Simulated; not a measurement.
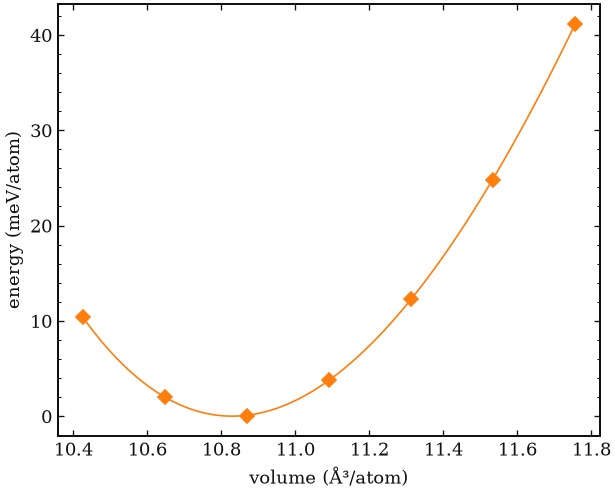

The figure shows the energy against volume for SiNi₃, space group R-3m (No. 166).

Starting cell:
```
CELL_PARAMETERS angstrom
1.29280 0.74640 7.66199
-1.29280 0.74640 7.66199
0.00000 -1.49280 7.66199
ATOMIC_POSITIONS crystal
Ni 0.25473 0.25473 0.25473
Ni 0.50000 0.50000 0.50000
Ni 0.74527 0.74527 0.74527
Si 0.00000 0.00000 0.00000
```

Method: plane-wave DFT, collinear spins; energies at scaled volumes of the given cell, shape and fractions fixed, counted from the fit's minimum, third-order Birch-Murnaghan fit. Level: r2SCAN, collinear spin.

```tsv
setting	value
k mesh	12×12×12
occupations	Fermi–Dirac
smearing width	0.05 eV
potentials	built-in PAW
wave cutoff	500 eV
density cutoff	2000 eV
```

From this curve and the settings, what does the calculation give for the pressure at the same points?

The pressure falls from 8.62 GPa at volume 10.42 Å³/atom to −13.15 GPa at 11.76 Å³/atom, and changes sign near 10.83 Å³/atom.

| volume (Å³/atom) | pressure (GPa) |
| --- | --- |
| 10.42 | 8.62 |
| 10.65 | 3.66 |
| 10.87 | −0.76 |
| 11.09 | −4.56 |
| 11.31 | −7.57 |
| 11.53 | −10.46 |
| 11.76 | −13.15 |

Limits of the calculation: state may lie high; the atomic fractions, and in a volume scan the shape, are frozen while scaling, which makes layered, chain and framework solids too stiff.

Cost: a run of the r2SCAN equation of state behind this (4 atoms in its input) took 9.1 min of wall time on 2 threads of AMD EPYC 7R13 (Zen 3). The host was shared, and the program was a development build.
